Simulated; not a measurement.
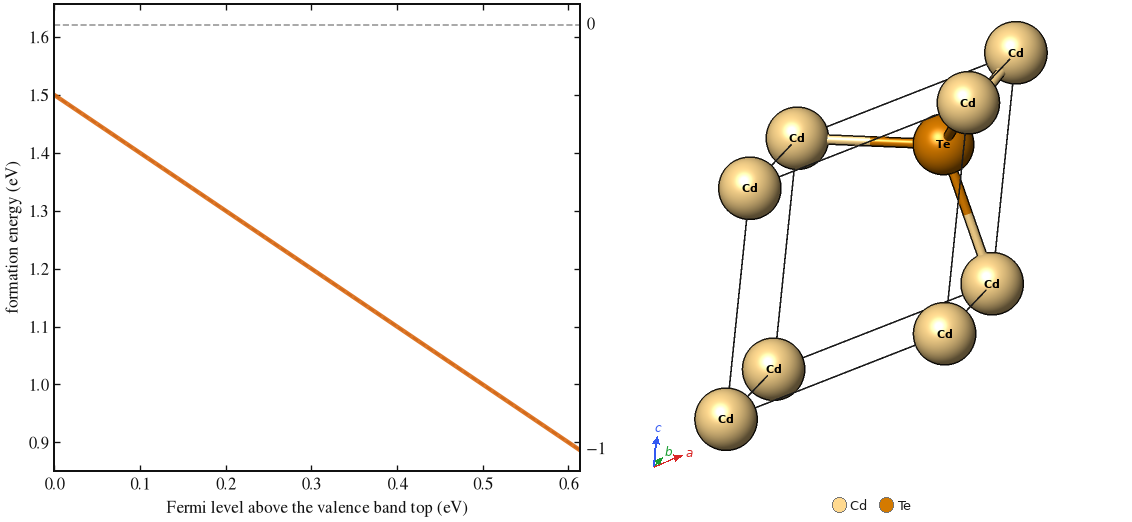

Plotted: formation energy of each charge state against the Fermi level for substitution (removed Te, added As) in CdTe. The thick line follows the lowest charge state; the axis spans the host's computed gap. The cell is drawn beside the plot.

Cell as given: a = 4.532 Å, b = 4.532 Å, c = 4.532 Å, α = 60.00°, β = 60.00°, γ = 60.00°; 2 atoms.

Calculation: charge states of a point defect in a periodic supercell, each relaxed, energies over the elements' standard states with the Fermi level at the host's valence band top, point-charge and potential alignment terms added, no band filling term, levels over that top; plane waves with PAW datasets; energies extrapolated to zero smearing. Level: LDA, allowed.

- host atoms in supercell: 32
- wave cutoff: 420 eV
- k mesh: 2×2×2
- occupations: Gaussian
- smearing width: 0.01 eV
- k shift: (0.5, 0.5, 0.5) (mesh steps)
- start displacement: 0.06 Å
- defect kind: substitution
- removed element: Te
- added element: As
- defect place: (0.75, 0.75, 0.75) (fraction of the host cell vector)
- host gap: 0.613 eV
- static dielectric xx yy zz: (11.89, 11.89, 11.89)

> At which Fermi levels does the stable charge change?

Of the charges run, −1 is the lowest at every Fermi level in the gap, so no transition level between them lies inside it.

> Which charge is stable in p-type, intrinsic and n-type conditions?

Of the charges run, the lowest is −1 at the valence band top, −1 at mid-gap and −1 at the conduction band bottom, 0.61 eV higher.

Limits of the calculation: charged cell in a neutralising background; coarse k mesh; narrow smearing for a metal; potential alignment in doubt; random start near the defect, other minima possible; small supercell.

The computed values:

```csv
charge,formation energy with the Fermi level at the valence band top (eV)
0,1.62
-1,1.50
```

Wall time of the runs with 32 atoms in the input: LDA single point, 27 s; LDA relaxation (2 runs), 3.4 to 13 min each. They ran on 4 threads of Intel Xeon at 2.7 GHz. Launch command: `dft run input.yaml --threads 4 --pin off --max-ram 8192MiB --backend cpu --events-out ev --progress --plain --runs-dir out`. This isn't a like-for-like benchmark. The machines were shared, so the times are rough. The program was a development build.
